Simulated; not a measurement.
# Fermi surface of MnAu (P4/mmm)

Input

```yaml
crystal:
  lattice:
    - [3.188725, 0.0, 0.0]
    - [0.0, 3.188725, 0.0]
    - [0.0, 0.0, 3.309863]
  atoms:
    - { symbol: Mn, position: [0.5, 0.5, 0.5], spin: 4.0 }
    - { symbol: Au, position: [0.0, 0.0, 0.0] }
basis:
  ecutwfc: 420
kpoints:
  mp_grid: { grid: [12, 12, 12] }
hamiltonian:
  xc: pbe
scf:
  occupations: { method: gaussian, width: 0.05 }
output:
  forces: true
  eigenvalues: true
  eigenstates:
    nscf_kmesh: { grid: [24, 24, 24] }
    top_band: c6
    de_dk: true
    localisation: true
  stress: true
  populations: true
checkpoint:
  write: ck
  compress: false
  write_wavefunctions: false
  write_every: 100000
magnetization:
  spin_polarized: true
```

Command:

```sh
dft run input.yaml --threads 1 --pin off --max-ram 3072MiB --backend cpu --events-out ev --progress --plain --runs-dir out
```

Method: DFT PBE, scalar-relativistic, plane waves, PAW; levels and slopes on a dense k mesh at the converged density. Collinear spin polarisation. Mesh 24×24×24, interpolated with the band slopes. Unrelaxed database geometry. The cell comes from a database of computed structures, not from a measurement.

### 1. The sheets

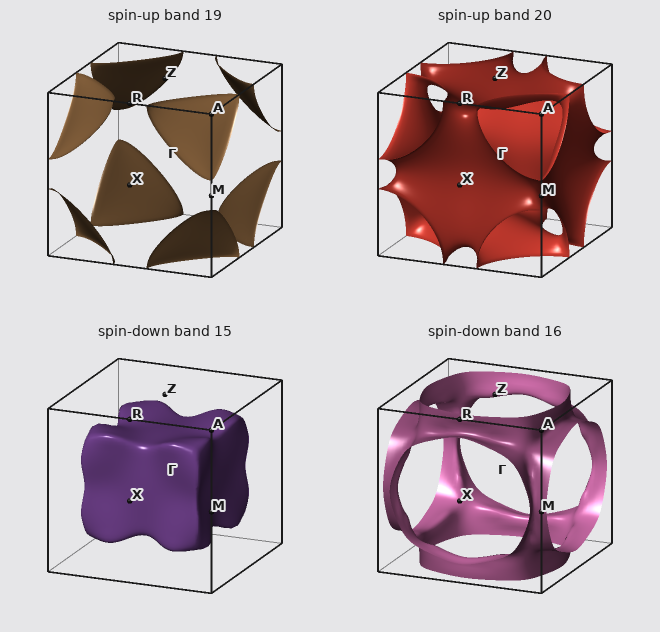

Computed Fermi surface of this crystal. Each panel holds one band. The brighter face of a sheet looks towards empty states.

**What does each sheet look like, and where are the electron and hole pockets?**

Four bands cross the Fermi level; this is a three-dimensional metal.

Spin-up band 19: one hole pocket centred at A (15 % of the zone).
Spin-up band 20: an open electron network that joins neighbouring zones in all directions (23 % of the zone).
Spin-down band 15: one hole pocket centred at Γ (27 % of the zone).
Spin-down band 16: an open electron network that joins neighbouring zones in all directions (19 % of the zone).
A pocket cut by a face of the zone is counted once with the part on the opposite face.
The shape of the surface of spin-down band 16 changes its kind within 0.05 eV of this level, so small parts may appear, vanish, join or separate.

### 2. The two spins

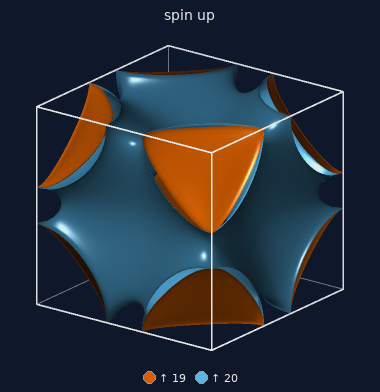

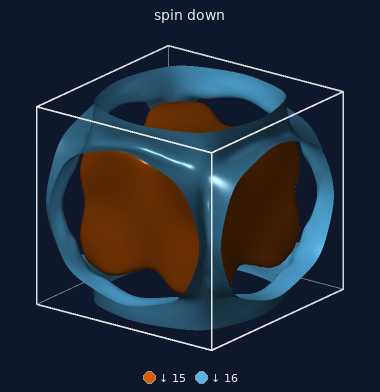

Spin-resolved Fermi surfaces of this crystal; the net moment is 4.2 μB per cell, and spin up is the majority channel.

**How do the two spin channels differ at the Fermi level?**

Spin up has two and spin down two bands crossing, with 0.32 and 0.74 states/eV per cell, so (N↑ − N↓)/(N↑ + N↓) = −0.40.

### 3. Speeds

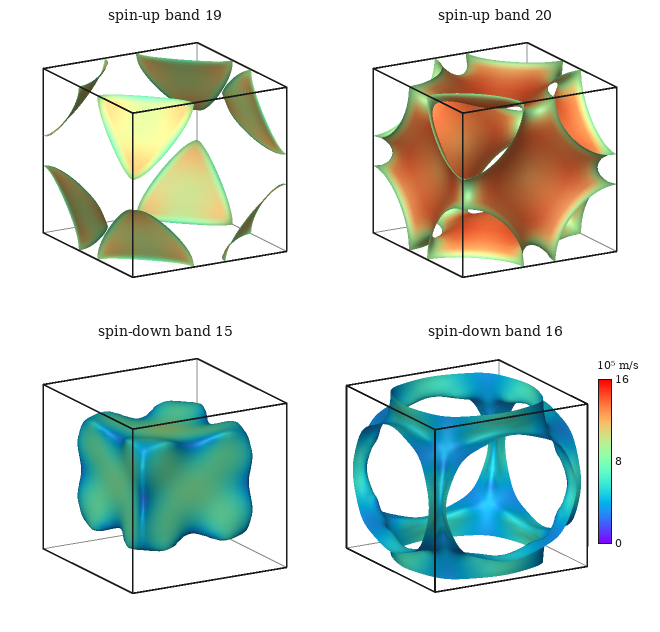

Fermi surface of this crystal, coloured by the Fermi speed.

**How fast are the electrons on each sheet?**

Spin-up band 19: 8.3 to 12 × 10⁵ m/s over most of the sheet, 10 × 10⁵ m/s on average over states. Spin-up band 20: 9.2 to 14 × 10⁵ m/s over most of the sheet, 12 × 10⁵ m/s on average over states. Spin-down band 15: 3.4 to 8.9 × 10⁵ m/s over most of the sheet, 5.8 × 10⁵ m/s on average over states. Spin-down band 16: 3.3 to 6.3 × 10⁵ m/s over most of the sheet, 4.4 × 10⁵ m/s on average over states.

### 4. Weight on the atoms

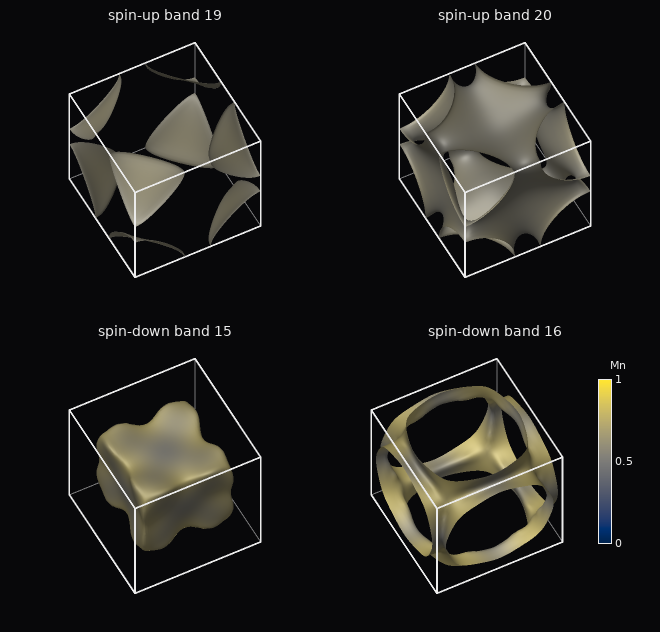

Fermi surface of this crystal, coloured by the weight of the states on Mn (Voronoi cells).

**On which elements do the states at the Fermi level lie?**

Spin-up band 19: Mn (59 %) and Au (41 %). Spin-up band 20: Mn (56 %) and Au (44 %). Spin-down band 15: Mn (66 %) and Au (34 %). Spin-down band 16: Mn (69 %) and Au (31 %).

The run ends with a net moment of 4.2 μB a cell, the order reached from its starting moments, not necessarily the lowest. Spin-orbit coupling is left out; with Au it can split, shift or remove sheets. Necks and pockets thinner than about two mesh steps aren't resolved, so separate pockets may in truth be joined.

Cost: 73 s on 1 thread of AMD EPYC 7R13 Processor (Zen 3), with other jobs on the host, peak memory 1.1 GiB.
